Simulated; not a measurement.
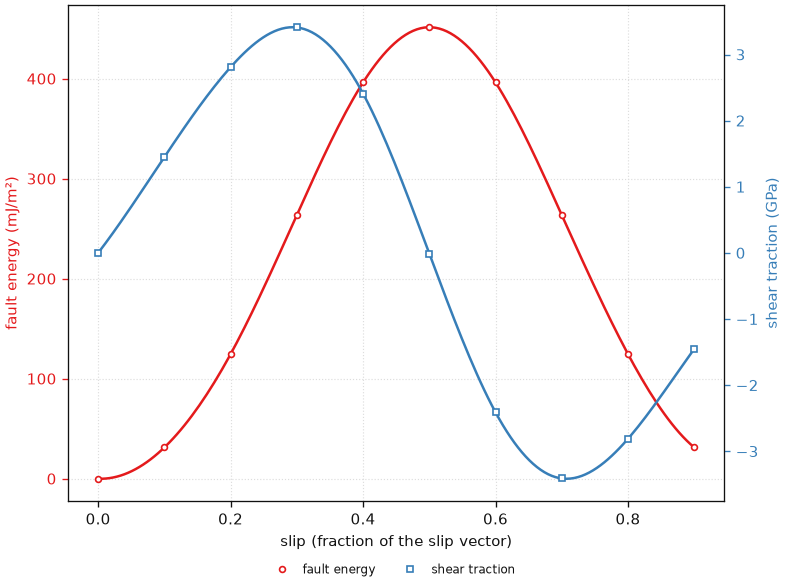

How it was computed, with an electronic-structure code: rigid slide of a crystal across a plane by tilting cell vector c, one fault a cell, unrelaxed, by plane-wave density functional theory with PAW datasets, free energies less that of the undisturbed cell; scalar-relativistic. Level: PBE, no spin polarisation.

- wave cutoff: 420 eV
- k mesh: 9×9×2
- occupations: Gaussian
- smearing width: 0.03 eV
- k shift: (0, 0, 0) (mesh steps)
- start: relaxed
- height of the cut: 0 (fraction of cell vector c)
- slip vector: (1, 0) (multiples of cell vectors a and b)

The given structure:
```
CELL_PARAMETERS angstrom
-4.32998 0.00000 0.00000
-2.16499 -3.74988 0.00000
0.00000 0.00000 17.64861
ATOMIC_POSITIONS crystal
Ge 0.00000 0.00000 0.61905
Sb 0.33333 0.33333 0.16315
Sb 0.66667 0.66667 0.07495
Sb 0.66667 0.66667 0.40982
Sb 0.33333 0.33333 0.82828
Te 0.33333 0.33333 0.52357
Te 0.66667 0.66667 0.71453
Te 0.00000 0.00000 0.31302
Te 0.00000 0.00000 0.92508
```

Fault energy and shear traction against slip for GeSb₄Te₄, space group P-3m1 (No. 164).

The points at slip 0.6, 0.7, 0.8 and 0.9 follow from computed ones by symmetry.

The highest fault energy among the points, a lower bound to the barrier to rigid slip along this vector, is 452 mJ/m² at slip 0.5; no local minimum, hence no metastable fault, shows among the points. The shear traction goes from 0.00 GPa at slip 0.0 to −1.45 GPa at 0.9, not monotonically, with a high of 3.41 GPa at 0.3 and a low of −3.41 GPa at 0.7. The spacing at cut is 2.65 Å.

Limits of the calculation: odd k mesh can miss points on the zone edge.

Time and hardware: 6 of the runs behind this (PBE single point; inputs of 9 atoms) needed 5.8 to 51 s of wall time each (median 33 s), on 2 threads of AMD EPYC 9R45 (Zen 5). Launch command: `dft run input.yaml --threads 2 --pin off --max-ram 5120MiB --backend cpu --events-out ev --progress --plain --runs-dir out`. The hosts were shared, and the program was a development build.
